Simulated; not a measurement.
The coordinates of a crystal:

```yaml
crystal:
  lattice:
    - [3.76000, 0.00000, 0.00000]
    - [0.00000, 3.76000, 0.00000]
    - [0.00000, 0.00000, 3.79760]
  atoms:
    - { symbol: La, position: [0.50000, 0.50000, 0.50000] }
    - { symbol: Ag, position: [0.00000, 0.00000, 0.00000] }
```

**Describe what this structure looks like.**

The stoichiometry is LaAg. Strictly the space group is P4/mmm (No. 123, within 0.01 Å). It is a distorted form of a primitive cubic structure, space group Pm-3m (No. 221) within 0.25 Å: caesium chloride (CsCl, B2) type. Cell content: 1 La, 1 Ag, that is 1 formula unit. La is linked to eight Ag in a cubic arrangement at 3.27 Å. About every Ag there are eight La in a cubic arrangement at 3.27 Å. The bonds build a three-dimensional framework.

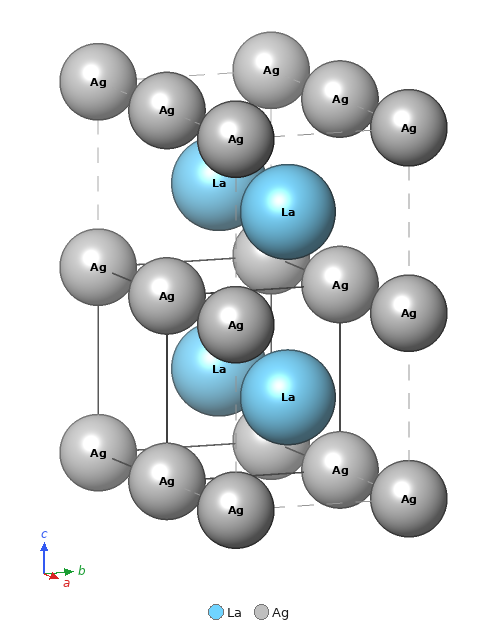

Shown here is a spheres-only view of the crystal, taken slightly off an axis. The drawing covers 2×1×2 cells, and the solid lines enclose one unit cell.

Starting structure: a structure as deposited in the Crystallography Open Database. The cell was then strained or its atoms displaced on purpose. A calculation with the program used it as input.

The run behind this (2 atoms in its input) needed 3.8 s on one thread of Intel Xeon 6975P-C (Granite Rapids), with a peak memory of 0.48 GiB. The command was `dft run input.yaml --threads 1 --pin off --max-ram 3072MiB --backend cpu --events-out ev --progress --plain --runs-dir out`. The host was shared, and the program was a development build.
